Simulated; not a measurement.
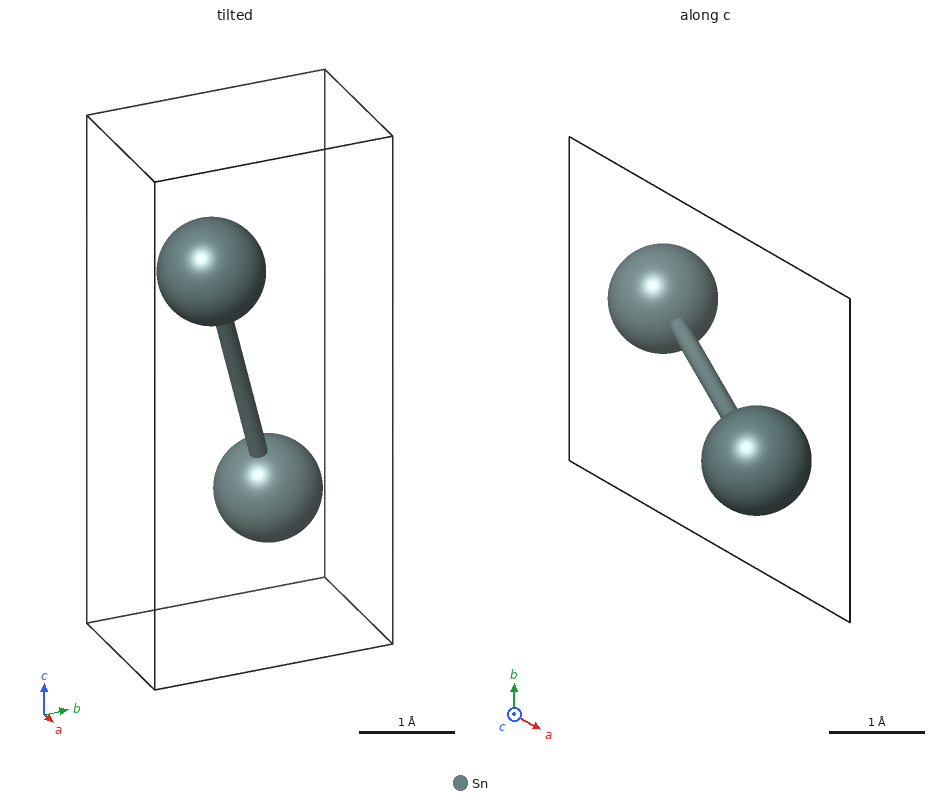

We look at a ball-and-stick model of the crystal slightly off an axis and along the c axis. The conventional unit cell is outlined; an atom on or near a face, edge or corner is repeated at each equivalent position.

Size of the cell: a = 3.410 Å, b = 3.410 Å, c = 5.514 Å, α = 90.00°, β = 90.00°, γ = 120.00°.

Bond cut-offs: Sn–Sn up to 3.41 Å (cut-off distances).

**Give the number of atoms in the outlined cell.**

2 (tin), counting shared atoms by their share.

**Identify the space group.**

P6_3/mmc (No. 194), with Sn on 2c.

**Identify the structure type.**

Hexagonal close-packed (Mg type).

Its origin is a structure listed in the Materials Project, with elements exchanged, so it need not be a known form of the compound. The geometry comes from a coarse first relaxation with DFT PBE, scalar-relativistic, plane waves, PAW.

Cost: a run of the PBE cell relaxation behind this (2 atoms in its input) needed 35 s on one thread of Intel Xeon at 2.7 GHz, with a peak memory of 0.39 GiB. The host was shared, so the time is rough. The program was a development build.
